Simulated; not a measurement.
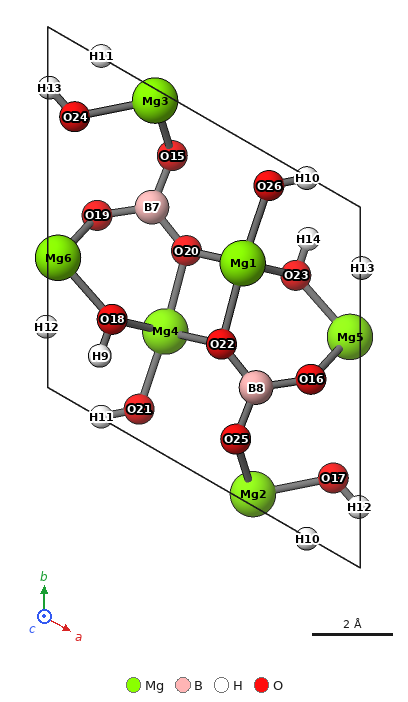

Figure 1. The structure as given in the input (ball-and-stick view of the cell of the calculation, along the c axis; atoms are numbered from 1 in the order of the input).

## Run report: Mg$_{3}$BH$_{3}$O$_{6}$, field-gradient calculation (part 1 of 2)

System: Mg$_{3}$BH$_{3}$O$_{6}$ (P6₃/m, 26 atoms in the cell).
Method: DFT, PBE, plane waves, PAW, no spin polarisation.

The structure derives from a Materials Project entry. Some settings of this run were made unusual or wrong on purpose. Figures and captions count atoms from 1; the log counts them from 0 in places.

## The input
```yaml
crystal:
  lattice:
    - [9.1163898568, 0.0, 0.0]
    - [-4.5581949284, 7.8950252068, 0.0]
    - [0.0, 0.0, 3.206209]
  atoms:
    - { symbol: Mg, position: [0.62397799, 0.65665699, 0.75] }
    - { symbol: Mg, position: [0.65665699, 0.032679, 0.25] }
    - { symbol: Mg, position: [0.34334301, 0.967321, 0.75] }
    - { symbol: Mg, position: [0.37602201, 0.34334301, 0.25] }
    - { symbol: Mg, position: [0.967321, 0.62397799, 0.25] }
    - { symbol: Mg, position: [0.032679, 0.37602201, 0.75] }
    - { symbol: B, position: [0.3333333333, 0.6666666667, 0.25] }
    - { symbol: B, position: [0.6666666667, 0.3333333333, 0.75] }
    - { symbol: H, position: [0.16632399, 0.17105299, 0.75] }
    - { symbol: H, position: [0.82894701, 0.995271, 0.75] }
    - { symbol: H, position: [0.17105299, 0.004729, 0.25] }
    - { symbol: H, position: [0.995271, 0.16632399, 0.25] }
    - { symbol: H, position: [0.004729, 0.83367601, 0.75] }
    - { symbol: H, position: [0.83367601, 0.82894701, 0.25] }
    - { symbol: O, position: [0.39839499, 0.84233299, 0.25] }
    - { symbol: O, position: [0.84233299, 0.443938, 0.75] }
    - { symbol: O, position: [0.91397799, 0.20603699, 0.25] }
    - { symbol: O, position: [0.20603699, 0.292059, 0.75] }
    - { symbol: O, position: [0.15766701, 0.556062, 0.25] }
    - { symbol: O, position: [0.443938, 0.60160501, 0.25] }
    - { symbol: O, position: [0.292059, 0.08602201, 0.25] }
    - { symbol: O, position: [0.556062, 0.39839499, 0.75] }
    - { symbol: O, position: [0.79396301, 0.707941, 0.25] }
    - { symbol: O, position: [0.08602201, 0.79396301, 0.75] }
    - { symbol: O, position: [0.60160501, 0.15766701, 0.75] }
    - { symbol: O, position: [0.707941, 0.91397799, 0.75] }
kpoints:
  mp_grid: { grid: [3, 3, 7] }
scf:
  occupations: { method: fermi_dirac, width: 0.02 }
  mixing: { algorithm: anderson, beta: 0.005, ndim: 1 }
  max_iter: 50
hamiltonian:
  xc: pbe
  pseudopotentials: { kind: paw }
output:
  forces: true
  stress: true
  populations: true
  efg:
    quadrupole_moments_barn: { Mg: 0.1994, B: 0.04059, H: 0.00285783, O: -0.02558 }
    contact_densities: true
```

Command:
```bash
dft run input.yaml --threads 1 --pin off --max-ram 2560MiB --backend cpu --events-out ev --progress --plain --runs-dir out
```

## The program's output
```
Engine: dft, x86_64-unknown-linux-gnu
Pseudopotentials: kind: paw
Pseudopotential: Mg, paw, valence charge 10, recommended cutoff 420 eV (normal), Mg.paw
Pseudopotential: B, paw, valence charge 3, recommended cutoff 420 eV (normal), B.paw
Pseudopotential: H, paw, valence charge 1, recommended cutoff 420 eV (normal), H.paw
Pseudopotential: O, paw, valence charge 6, recommended cutoff 420 eV (normal), O.paw
Functional definition: PBE
  parameter kappa = 0.804
  parameter beta = 0.06672455060314922
  exchange = pbe_x(kappa = kappa, mu = beta*pi^2/3)
  correlation = pbe_c(beta = beta)
Crystal: 26 atoms, lattice volume = 230.764 Å³
Basis set: ecut = 420 eV, 4523 PW (Γ), exchange–correlation on 128×128×48 points (8 copies of the dense FFT grid, shifted against one another)
Bands: 98, of which v1, the nominal top of the filled ones, is band 72 counted from 1 (71 counted from 0)
Symmetry: 12 space group operations
Space group: P63/m (ITA 176), of the structure as read, at distance tolerance 6.1e-5 Å
k-points: 12 of 63
Non-local potential: Mg, projectors of the file, l = 0: 3, l = 1: 2, l = 2: 1
Non-local potential: B, projectors of the file, l = 0: 2, l = 1: 2, l = 2: 1
Non-local potential: H, projectors of the file, l = 0: 2, l = 1: 1
Non-local potential: O, projectors of the file, l = 0: 2, l = 1: 2, l = 2: 1
PAW form: soft (Blöchl's): semilocal exchange-correlation on the pseudo side does not see the compensation charge
PAW one-centre angular grid: Mg, 110 points (default); XC on 64 Gauss nodes
PAW one-centre angular grid: B, 110 points (default); XC on 64 Gauss nodes
PAW one-centre angular grid: H, 110 points (default); XC on 64 Gauss nodes
PAW one-centre angular grid: O, 110 points (default); XC on 64 Gauss nodes
Initial density: superposition of atomic densities (neutral atoms: chi_scale 0, normalization atom), corrected by the library's trained network
Initial wavefunctions: pseudopotential atomic-orbital guess
Functional: x = pbe(κ = 0.804, μ = 0.2195149727645171), c = pbe(β = 0.06672455060314922)
SCF iter   1: F=—  HF=-18784.117436 eV  |F-HF|=—  |Δ(HF+E_count)|=         —  Δρ=2.23e-3  dr2=1.53e-2  ethr=1.77e-3  ⟨swp⟩=6.0  Hψ=4965  notcnv=0  defer=62
preconditioner: auto → Resta (q_TF=auto, 2.522 Å⁻¹)  ε∞=3.0  [insulator: Δε(μ)=3.524 eV  Ē_g=16.772 eV  σ=0.020 eV  W_gap=1.00  n_scr=62 (ndim 1)  ℏωp=24.0 eV  f_vac=0.031  D(μ)=0.00/eV (n_scr^D=0)  ε∞_Penn≈3.0]
SCF iter   2: F=—  HF=-18784.115240 eV  |F-HF|=—  |Δ(HF+E_count)|=   2.20e-3  Δρ=2.19e-3  dr2=1.47e-2  ethr=1.06e-5  ⟨swp⟩=2.0  Hψ=1891  notcnv=0  defer=233
SCF iter   3: F=—  HF=-18784.114792 eV  |F-HF|=—  |Δ(HF+E_count)|=   4.47e-4  Δρ=2.18e-3  dr2=1.45e-2  ethr=1.02e-5  ⟨swp⟩=1.0  Hψ=935  notcnv=0  defer=233
SCF iter   4: F=—  HF=-18784.115140 eV  |F-HF|=—  |Δ(HF+E_count)|=   3.48e-4  Δρ=2.17e-3  dr2=1.44e-2  ethr=1.01e-5  ⟨swp⟩=1.0  Hψ=935  notcnv=0  defer=233
SCF iter   5: F=—  HF=-18784.114379 eV  |F-HF|=—  |Δ(HF+E_count)|=   7.62e-4  Δρ=2.16e-3  dr2=1.42e-2  ethr=1.00e-5  ⟨swp⟩=1.0  Hψ=935  notcnv=0  defer=233
SCF iter   6: F=—  HF=-18784.114081 eV  |F-HF|=—  |Δ(HF+E_count)|=   2.98e-4  Δρ=2.14e-3  dr2=1.41e-2  ethr=9.89e-6  ⟨swp⟩=1.1  Hψ=936  notcnv=0  defer=233
SCF iter   7: F=—  HF=-18784.115288 eV  |F-HF|=—  |Δ(HF+E_count)|=   1.21e-3  Δρ=2.13e-3  dr2=1.39e-2  ethr=9.80e-6  ⟨swp⟩=1.1  Hψ=936  notcnv=0  defer=233
SCF iter   8: F=—  HF=-18784.115133 eV  |F-HF|=—  |Δ(HF+E_count)|=   1.55e-4  Δρ=2.11e-3  dr2=1.38e-2  ethr=9.62e-6  ⟨swp⟩=1.0  Hψ=935  notcnv=0  defer=233
SCF iter   9: F=—  HF=-18784.113262 eV  |F-HF|=—  |Δ(HF+E_count)|=   1.87e-3  Δρ=2.10e-3  dr2=1.36e-2  ethr=9.55e-6  ⟨swp⟩=1.1  Hψ=936  notcnv=0  defer=233
SCF iter  10: F=—  HF=-18784.113330 eV  |F-HF|=—  |Δ(HF+E_count)|=   6.78e-5  Δρ=2.09e-3  dr2=1.35e-2  ethr=9.48e-6  ⟨swp⟩=1.0  Hψ=935  notcnv=0  defer=233
SCF iter  11: F=—  HF=-18784.113914 eV  |F-HF|=—  |Δ(HF+E_count)|=   5.84e-4  Δρ=2.08e-3  dr2=1.33e-2  ethr=9.38e-6  ⟨swp⟩=1.1  Hψ=937  notcnv=0  defer=233
SCF iter  12: F=—  HF=-18784.113653 eV  |F-HF|=—  |Δ(HF+E_count)|=   2.61e-4  Δρ=2.06e-3  dr2=1.32e-2  ethr=9.24e-6  ⟨swp⟩=1.3  Hψ=939  notcnv=0  defer=233
SCF iter  13: F=—  HF=-18784.114026 eV  |F-HF|=—  |Δ(HF+E_count)|=   3.74e-4  Δρ=2.05e-3  dr2=1.30e-2  ethr=9.16e-6  ⟨swp⟩=1.1  Hψ=936  notcnv=0  defer=233
SCF iter  14: F=—  HF=-18784.114378 eV  |F-HF|=—  |Δ(HF+E_count)|=   3.51e-4  Δρ=2.04e-3  dr2=1.29e-2  ethr=9.03e-6  ⟨swp⟩=1.2  Hψ=937  notcnv=0  defer=233
SCF iter  15: F=—  HF=-18784.114770 eV  |F-HF|=—  |Δ(HF+E_count)|=   3.92e-4  Δρ=2.03e-3  dr2=1.27e-2  ethr=8.93e-6  ⟨swp⟩=1.3  Hψ=943  notcnv=0  defer=233
SCF iter  16: F=—  HF=-18784.115148 eV  |F-HF|=—  |Δ(HF+E_count)|=   3.78e-4  Δρ=2.01e-3  dr2=1.25e-2  ethr=8.81e-6  ⟨swp⟩=1.2  Hψ=937  notcnv=0  defer=233
SCF iter  17: F=—  HF=-18784.114895 eV  |F-HF|=—  |Δ(HF+E_count)|=   2.53e-4  Δρ=2.00e-3  dr2=1.24e-2  ethr=8.71e-6  ⟨swp⟩=1.0  Hψ=935  notcnv=0  defer=233
SCF iter  18: F=—  HF=-18784.114698 eV  |F-HF|=—  |Δ(HF+E_count)|=   1.96e-4  Δρ=1.99e-3  dr2=1.23e-2  ethr=8.61e-6  ⟨swp⟩=1.0  Hψ=935  notcnv=0  defer=233
SCF iter  19: F=—  HF=-18784.114104 eV  |F-HF|=—  |Δ(HF+E_count)|=   5.94e-4  Δρ=1.98e-3  dr2=1.22e-2  ethr=8.52e-6  ⟨swp⟩=1.1  Hψ=936  notcnv=0  defer=233
SCF iter  20: F=—  HF=-18784.113718 eV  |F-HF|=—  |Δ(HF+E_count)|=   3.86e-4  Δρ=1.97e-3  dr2=1.20e-2  ethr=8.44e-6  ⟨swp⟩=1.3  Hψ=940  notcnv=0  defer=233
SCF iter  21: F=—  HF=-18784.114419 eV  |F-HF|=—  |Δ(HF+E_count)|=   7.01e-4  Δρ=1.95e-3  dr2=1.19e-2  ethr=8.36e-6  ⟨swp⟩=1.2  Hψ=937  notcnv=0  defer=233
SCF iter  22: F=—  HF=-18784.114551 eV  |F-HF|=—  |Δ(HF+E_count)|=   1.32e-4  Δρ=1.94e-3  dr2=1.17e-2  ethr=8.24e-6  ⟨swp⟩=1.0  Hψ=935  notcnv=0  defer=233
SCF iter  23: F=—  HF=-18784.115018 eV  |F-HF|=—  |Δ(HF+E_count)|=   4.67e-4  Δρ=1.93e-3  dr2=1.16e-2  ethr=8.15e-6  ⟨swp⟩=1.0  Hψ=935  notcnv=0  defer=233
SCF iter  24: F=—  HF=-18784.114538 eV  |F-HF|=—  |Δ(HF+E_count)|=   4.80e-4  Δρ=1.92e-3  dr2=1.15e-2  ethr=8.04e-6  ⟨swp⟩=1.1  Hψ=936  notcnv=0  defer=233
SCF iter  25: F=—  HF=-18784.114284 eV  |F-HF|=—  |Δ(HF+E_count)|=   2.54e-4  Δρ=1.91e-3  dr2=1.13e-2  ethr=7.97e-6  ⟨swp⟩=1.2  Hψ=937  notcnv=0  defer=233
SCF iter  26: F=—  HF=-18784.114709 eV  |F-HF|=—  |Δ(HF+E_count)|=   4.25e-4  Δρ=1.90e-3  dr2=1.12e-2  ethr=7.88e-6  ⟨swp⟩=1.1  Hψ=936  notcnv=0  defer=233
SCF iter  27: F=—  HF=-18784.114226 eV  |F-HF|=—  |Δ(HF+E_count)|=   4.82e-4  Δρ=1.89e-3  dr2=1.11e-2  ethr=7.79e-6  ⟨swp⟩=1.0  Hψ=935  notcnv=0  defer=233
SCF iter  28: F=—  HF=-18784.113465 eV  |F-HF|=—  |Δ(HF+E_count)|=   7.61e-4  Δρ=1.88e-3  dr2=1.10e-2  ethr=7.71e-6  ⟨swp⟩=1.0  Hψ=935  notcnv=0  defer=233
SCF iter  29: F=—  HF=-18784.113489 eV  |F-HF|=—  |Δ(HF+E_count)|=   2.36e-5  Δρ=1.86e-3  dr2=1.09e-2  ethr=7.66e-6  ⟨swp⟩=1.1  Hψ=936  notcnv=0  defer=233
SCF iter  30: F=—  HF=-18784.113519 eV  |F-HF|=—  |Δ(HF+E_count)|=   2.96e-5  Δρ=1.85e-3  dr2=1.08e-2  ethr=7.56e-6  ⟨swp⟩=1.0  Hψ=935  notcnv=0  defer=233
SCF iter  31: F=—  HF=-18784.113399 eV  |F-HF|=—  |Δ(HF+E_count)|=   1.20e-4  Δρ=1.84e-3  dr2=1.07e-2  ethr=6.94e-7  ⟨swp⟩=9.2  Hψ=4993  notcnv=0
Mixer restart at iter 31: flushing history
iteration 31: the SCF's residuals had fallen too slowly under its mixing. It goes on by minimising its free energy, and can end on another state than longer mixing would; under `scf.algorithm: density_mixing` no SCF does so, but by `scf.convergence.dm_fallback`
SCF iter  32: F=—  HF=-18784.112717 eV  |F-HF|=—  |Δ(HF+E_count)|=   6.82e-4  Δρ=6.59e-4  dr2=1.66e-3  ethr=6.94e-7  ⟨swp⟩=7.5  Hψ=8874  notcnv=0
SCF iter  33: F=—  HF=-18784.112161 eV  |F-HF|=—  |Δ(HF+E_count)|=   5.56e-4  Δρ=1.54e-4  dr2=5.26e-5  ethr=6.94e-7  ⟨swp⟩=5.6  Hψ=6048  notcnv=0
SCF iter  34: F=—  HF=-18784.112145 eV  |F-HF|=—  |Δ(HF+E_count)|=   1.66e-5  Δρ=3.54e-5  dr2=2.51e-6  ethr=3.65e-8  ⟨swp⟩=3.6  Hψ=3752  notcnv=0
SCF iter  35: F=—  HF=-18784.112144 eV  |F-HF|=—  |Δ(HF+E_count)|=   8.07e-7  Δρ=6.71e-6  dr2=1.34e-7  ethr=1.74e-9  ⟨swp⟩=2.2  Hψ=3352  notcnv=0
SCF iter  36: F=-18784.112144 eV  HF=-18784.112144 eV  |F-HF|=2.65e-9  |Δ(HF+E_count)|=   3.92e-8  Δρ=1.06e-6  dr2=3.08e-9  ethr=6.94e-11  ⟨swp⟩=3.1  Hψ=4020  notcnv=0
SCF iter  37: F=-18784.112144 eV  HF=-18784.112144 eV  |F-HF|=2.65e-9  |Δ(HF+E_count)|=    0.00e0  Δρ=1.06e-6  dr2=3.08e-9  ethr=2.14e-12  ⟨swp⟩=1.7  Hψ=3989  notcnv=0
SCF 1 converged in 37 iterations: F = -18784.112144 eV  dr2 = 3.08e-9
  greatest PAW one-centre occupation: 1.000 electrons in one spin orbital (limit 2), on the Mg atom at site 3 (counted from 0), in its partial waves of l = 0
```

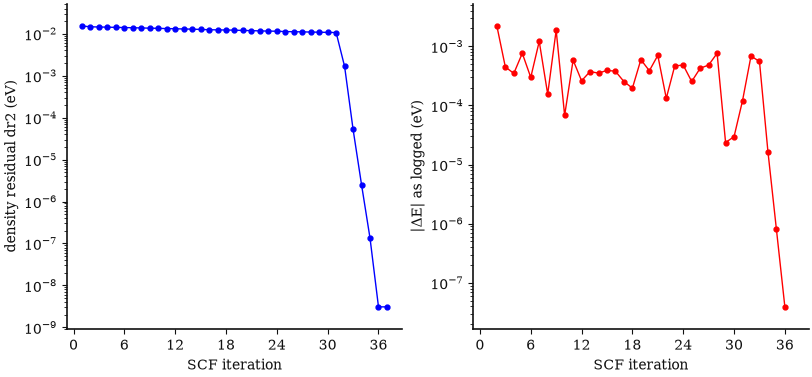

Figure 2. Convergence of the self-consistent field: density residual dr2 and size of the energy change against the SCF iteration. The residual lingers near 0.01 from about step 1 to 31 before it falls again.

```
SCF converged after 37 iterations
Free energy (F): -18784.112144 eV
Harris-Foulkes:  -18784.112144 eV  (|F-HF|=2.65e-9)
Internal energy: -18784.112144 eV  (E = F + TS)
E sigma→0 (E₀):  -18784.112144 eV
Fermi energy:    6.175923 eV
--- Per-component energies (eV) ---
  E_band       = -2250.356249
  E_kinetic    = 2766.887226
  E_local      = -14427.256285  (includes V_loc(G=0)·N_el)
  E_nonlocal   = 1180.157373
  E_hartree    = 5175.747096
  E_xc         = -1186.101661
  E_vxc        = -1511.177877  (∫ρ·V_xc dr)
  E_paw        = -3816.703605  (= ΣΔE_a)
  E_vpaw       = -610.486636  (= ΣTr[D̂ρ^β])
  E_aug_tail   = 0.022670  (compensation charges beyond the density's cutoff)
  E_ewald      = -8476.864958
  E_smearing   = -0.000000  (= −TS)
  E_closure    = -0.000000  (closes the sum)
  Σ components = -18784.112144   (vs F -18784.112144, Δ=0.00e0)
--- Forces (eV/Å), atoms counted from 1 ---
  atom   1  Mg     0.00827734     0.01865562     0.00000000
  atom   2  Mg     0.02029491     0.00215942     0.00000000
  atom   3  Mg    -0.02029491    -0.00215942     0.00000000
  atom   4  Mg    -0.00827734    -0.01865562     0.00000000
  atom   5  Mg    -0.01201757     0.01649620     0.00000000
  atom   6  Mg     0.01201757    -0.01649620     0.00000000
  atom   7  B      0.00000000    -0.00000000     0.00000000
  atom   8  B      0.00000000     0.00000000     0.00000000
  atom   9  H     -0.01396036     0.17845457     0.00000000
  atom  10  H     -0.14756601    -0.10131732     0.00000000
  atom  11  H      0.14756601     0.10131732     0.00000000
  atom  12  H     -0.16152638     0.07713726     0.00000000
  atom  13  H      0.16152638    -0.07713726     0.00000000
  atom  14  H      0.01396036    -0.17845457     0.00000000
  atom  15  O      0.01241120    -0.02279490     0.00000000
  atom  16  O     -0.01353537    -0.02214586     0.00000000
  atom  17  O      0.17018716    -0.02034035     0.00000000
  atom  18  O      0.06747832    -0.15755658     0.00000000
  atom  19  O      0.01353537     0.02214586     0.00000000
  atom  20  O     -0.02594656     0.00064904     0.00000000
  atom  21  O     -0.10270884    -0.13721623     0.00000000
  atom  22  O      0.02594656    -0.00064904     0.00000000
  atom  23  O     -0.06747832     0.15755658     0.00000000
  atom  24  O     -0.17018716     0.02034035     0.00000000
  atom  25  O     -0.01241120     0.02279490     0.00000000
  atom  26  O      0.10270884     0.13721623     0.00000000
  max |Σ_I F_I| component: 5.55e-17 eV/Å
--- Stress (GPa, compression-positive) ---
       -0.902487       0.000014       0.000000
       -0.000014      -0.902487       0.000000
        0.000000       0.000000      -0.362457
  P = ⅓ Tr σ = -0.7225 GPa (-7.225 kbar)
```

Cost: of two timed runs behind this (inputs of 26 atoms), the shorter took 22 s of wall time and the longer 92 s, on one thread of Intel Xeon Platinum 8488C (Sapphire Rapids). The hosts were shared with other jobs. The program was a development build.
